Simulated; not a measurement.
**A series of single points on HfS3**

System: HfS3 (8 atoms in the cell).
Method: DFT PBE+D3(BJ), scalar-relativistic, plane waves, PAW, no spin polarisation.

The 7 runs differ only in the geometry, by a shift of atoms along one path in a fixed cell. The shift s is measured from run 4: S3 moves along the Cartesian direction (−0.97, 0.00, −0.26), and Hf1, Hf2, S4, S5, S6, S7 and S8 with it in fixed proportion. The structure derives from a Materials Project entry.

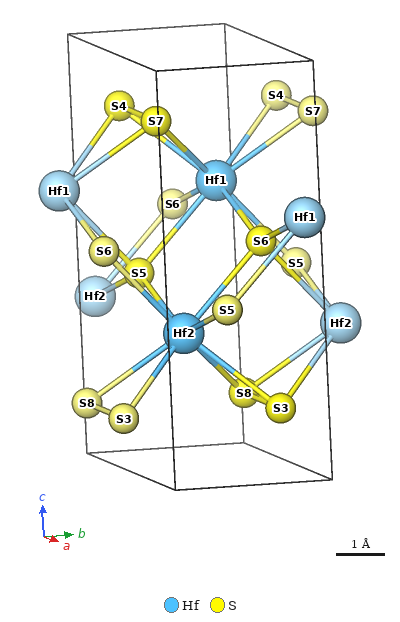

Figure 1. The structure of run 4 (ball-and-stick view of the cell of the calculation, seen slightly off an axis; neighbours outside the cell are drawn fainter; atoms are numbered from 1 in the order of the input).

**Input of run 4**
```yaml
crystal:
  lattice:
    - [5.0547347434, 0.0, 0.0246176575]
    - [0.0, 3.5801242995, 0.0]
    - [-1.1436772745, 0.0, 8.8253586191]
  atoms:
    - { symbol: Hf, position: [0.2736019023, 0.75, 0.6562199607] }
    - { symbol: Hf, position: [0.7263980977, 0.25, 0.3437800393] }
    - { symbol: S, position: [0.8963728849, 0.75, 0.1681399872] }
    - { symbol: S, position: [0.1036271151, 0.25, 0.8318600128] }
    - { symbol: S, position: [0.241974001, 0.25, 0.4451913453] }
    - { symbol: S, position: [0.758025999, 0.75, 0.5548086547] }
    - { symbol: S, position: [0.5181853047, 0.25, 0.831664969] }
    - { symbol: S, position: [0.4818146953, 0.75, 0.168335031] }
basis:
  ecutwfc: 420
kpoints:
  mp_grid: { grid: [6, 8, 4] }
hamiltonian:
  xc: pbe
  dispersion: d3bj
scf:
  occupations: { method: gaussian, width: 0.05 }
output:
  forces: true
  stress: true
  eigenvalues: true
```

Command:
```bash
dft run input.yaml --threads 2 --pin off --max-ram 5120MiB --backend cpu --events-out ev --progress --plain --runs-dir out
```

Run 5 differs from it as follows:
```diff
-    - { symbol: Hf, position: [0.2736019023, 0.75, 0.6562199607] }
-    - { symbol: Hf, position: [0.7263980977, 0.25, 0.3437800393] }
-    - { symbol: S, position: [0.8963728849, 0.75, 0.1681399872] }
-    - { symbol: S, position: [0.1036271151, 0.25, 0.8318600128] }
-    - { symbol: S, position: [0.241974001, 0.25, 0.4451913453] }
-    - { symbol: S, position: [0.758025999, 0.75, 0.5548086547] }
-    - { symbol: S, position: [0.5181853047, 0.25, 0.831664969] }
-    - { symbol: S, position: [0.4818146953, 0.75, 0.168335031] }
+    - { symbol: Hf, position: [0.2940762653, 0.75, 0.6566109511] }
+    - { symbol: Hf, position: [0.7059237347, 0.25, 0.3433890489] }
+    - { symbol: S, position: [0.8667226765, 0.75, 0.1638638686] }
+    - { symbol: S, position: [0.1332773235, 0.25, 0.8361361314] }
+    - { symbol: S, position: [0.233780769, 0.25, 0.4455068251] }
+    - { symbol: S, position: [0.766219231, 0.75, 0.5544931749] }
+    - { symbol: S, position: [0.5461325075, 0.25, 0.8281126024] }
+    - { symbol: S, position: [0.4538674925, 0.75, 0.1718873976] }
```

**Results, with one run withheld**

| run | shift s of S3 (Å) | free energy per atom, from the lowest run given (meV) | pressure (GPa) | gap on the mesh (eV) | force along the path (eV/Å) |
| --- | --- | --- | --- | --- | --- |
| 1 | −0.2250 | 30.52 | 0.46 | 0.82 | 1.737 |
| 2 | −0.1500 | 16.28 | 0.29 | 0.92 | 1.302 |
| 3 | −0.0750 | 6.11 | 0.16 | 0.98 | 0.868 |
| 4 | 0.0000 | 0.00 | 0.06 | 1.01 | 0.435 |
| 5 | 0.1500 | ? | ? | ? | ? |
| 6 | 0.3000 | 16.06 | −0.01 | 0.93 | −1.282 |
| 7 | 0.3375 | 22.56 | 0.02 | 0.89 | −1.492 |

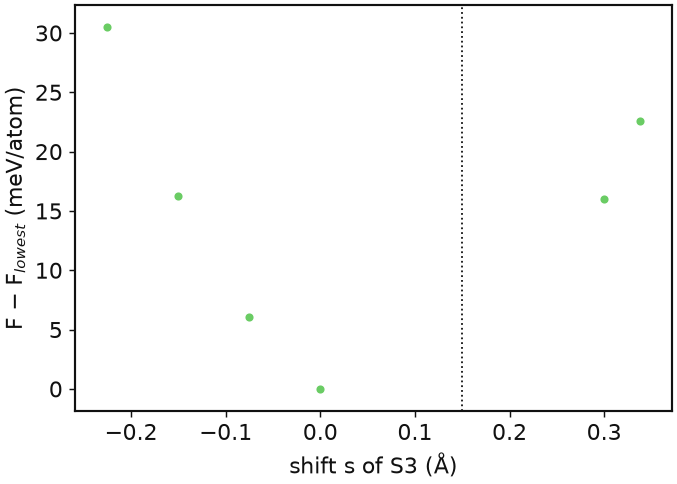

Figure 2. Free energy per atom of the runs given; the dotted line marks run 5.

Estimate the energy of run 5 from the others.

A cubic polynomial in the coordinate, fitted to the 6 runs given, misses them by at most 0.01 meV per atom. With x = s − 0.0312, it reads F = −1.3288 − 31.697 x + 360.04 x² − 5.9864 x³ (meV per atom). At run 5 it gives −0.02 meV per atom, and the run itself gives −0.03. The slope of the fit gives a force −dF/ds of −0.429 eV/Å along the path (summed over the atoms that move), and the printed forces give −0.430 eV/Å. The fit has its minimum at s = 0.0753 Å. The gap on the mesh lies between 0.82 eV (run 1) and 1.02 eV (run 5); run 5 has 1.02 eV. These are gaps of this functional on this mesh, which can miss the band edges; they aren't the measured gap.

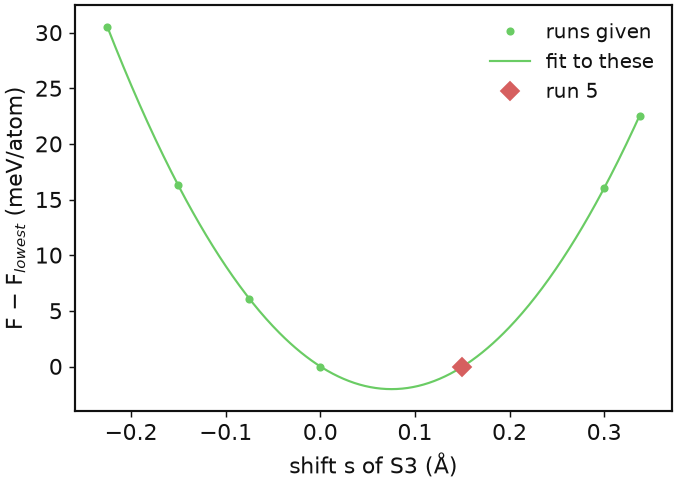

Figure 3. The fit and the withheld run.

**Output, shortened to warnings, some set-up lines, iterations and results (run 5)**
```
Basis set: ecut = 420 eV, 3087 PW (Γ), exchange–correlation on 72×48×120 points (8 copies of the dense FFT grid, shifted against one another)
Symmetry: 4 space group operations
k-points: 70 of 192
Initial density: superposition of atomic densities (neutral atoms: chi_scale 0, normalization atom), corrected by the library's trained network
[...]
SCF iter   1: F=—  HF=-36867.288583 eV  |F-HF|=—  |Δ(HF+E_count)|=         —  Δρ=3.58e-3  dr2=3.34e-2  ethr=1.77e-3  ⟨swp⟩=6.0  Hψ=13496  notcnv=0  defer=2
SCF iter   2: F=—  HF=-36867.286534 eV  |F-HF|=—  |Δ(HF+E_count)|=   2.05e-3  Δρ=1.94e-3  dr2=6.80e-3  ethr=3.80e-5  ⟨swp⟩=2.1  Hψ=6922  notcnv=0  defer=222
SCF iter   3: F=—  HF=-36867.288500 eV  |F-HF|=—  |Δ(HF+E_count)|=   1.97e-3  Δρ=4.65e-4  dr2=4.37e-4  ethr=7.73e-6  ⟨swp⟩=2.0  Hψ=4636  notcnv=0  defer=153
SCF iter   4: F=—  HF=-36867.288683 eV  |F-HF|=—  |Δ(HF+E_count)|=   1.83e-4  Δρ=1.71e-4  dr2=5.83e-5  ethr=4.96e-7  ⟨swp⟩=2.0  Hψ=6530  notcnv=0  defer=153
SCF iter   5: F=—  HF=-36867.288650 eV  |F-HF|=—  |Δ(HF+E_count)|=   3.34e-5  Δρ=8.26e-5  dr2=1.43e-5  ethr=6.62e-8  ⟨swp⟩=2.0  Hψ=6560  notcnv=0  defer=153
SCF iter   6: F=—  HF=-36867.288641 eV  |F-HF|=—  |Δ(HF+E_count)|=   8.71e-6  Δρ=3.07e-5  dr2=1.96e-6  ethr=1.62e-8  ⟨swp⟩=2.0  Hψ=5860  notcnv=0  defer=153
SCF iter   7: F=—  HF=-36867.288643 eV  |F-HF|=—  |Δ(HF+E_count)|=   2.11e-6  Δρ=8.34e-6  dr2=2.20e-7  ethr=2.23e-9  ⟨swp⟩=2.0  Hψ=5247  notcnv=0  defer=153
SCF iter   8: F=-36867.288643 eV  HF=-36867.288643 eV  |F-HF|=1.44e-8  |Δ(HF+E_count)|=   1.52e-7  Δρ=2.64e-6  dr2=1.53e-8  ethr=1.14e-10  ⟨swp⟩=8.6  Hψ=14514  notcnv=0
SCF 1 converged in 8 iterations: F = -36867.288643 eV  dr2 = 1.53e-8
SCF converged after 8 iterations
Free energy (F): -36867.288643 eV
Harris-Foulkes:  -36867.288643 eV  (|F-HF|=1.44e-8)
Internal energy: -36867.288643 eV  (E = F + TS)
E sigma→0 (E₀):  -36867.288643 eV
Fermi energy:    10.084091 eV
--- Per-component energies (eV) ---
  E_band       = -335.753919
  E_kinetic    = 1487.315232
  E_local      = -17255.758628  (includes V_loc(G=0)·N_el)
  E_nonlocal   = -2316.294393
  E_hartree    = 7992.758128
  E_xc         = -1183.963095
  E_vxc        = -1058.898527  (∫ρ·V_xc dr)
  E_paw        = -17454.598934  (= ΣΔE_a)
  E_vpaw       = 2822.362919  (= ΣTr[D̂ρ^β])
  E_aug_tail   = 0.000007  (compensation charges beyond the density's cutoff)
  E_ewald      = -8133.918183
  E_disp       = -2.828776  (pairwise vdW)
  E_smearing   = -0.000000  (= −TS)
  E_closure    = 0.000000  (closes the sum)
  Σ components = -36867.288643   (vs F -36867.288643, Δ=0.00e0)
--- Forces (eV/Å), atoms counted from 1 ---
  atom   1  Hf    -0.17610590    -0.00000000    -0.00581913
  atom   2  Hf     0.17610590     0.00000000     0.00581913
  atom   3  S      0.04237005     0.00000000     0.01264360
  atom   4  S     -0.04237005    -0.00000000    -0.01264360
  atom   5  S      0.01325237     0.00000000     0.01900973
  atom   6  S     -0.01325237     0.00000000    -0.01900973
  atom   7  S     -0.04657978     0.00000000     0.00679973
  atom   8  S      0.04657978    -0.00000000    -0.00679973
  max |Σ_I F_I| component: 6.94e-18 eV/Å
--- Stress (GPa, compression-positive) ---
       -0.028637      -0.000000      -0.819298
       -0.000000      -0.018980      -0.000000
       -0.819297      -0.000000      -0.081265
  P = ⅓ Tr σ = -0.0430 GPa (-0.430 kbar)
```

Notes: Spin–orbit coupling is left out, which matters for Hf.

Timing: 7 timed runs behind this (PBE+D3(BJ) single point; inputs of 8 atoms) took 13 to 18 s of wall time each (median 16 s), on 2 threads of Intel Xeon Platinum 8375C (Ice Lake). The hosts were shared with other jobs. The program was a development build.
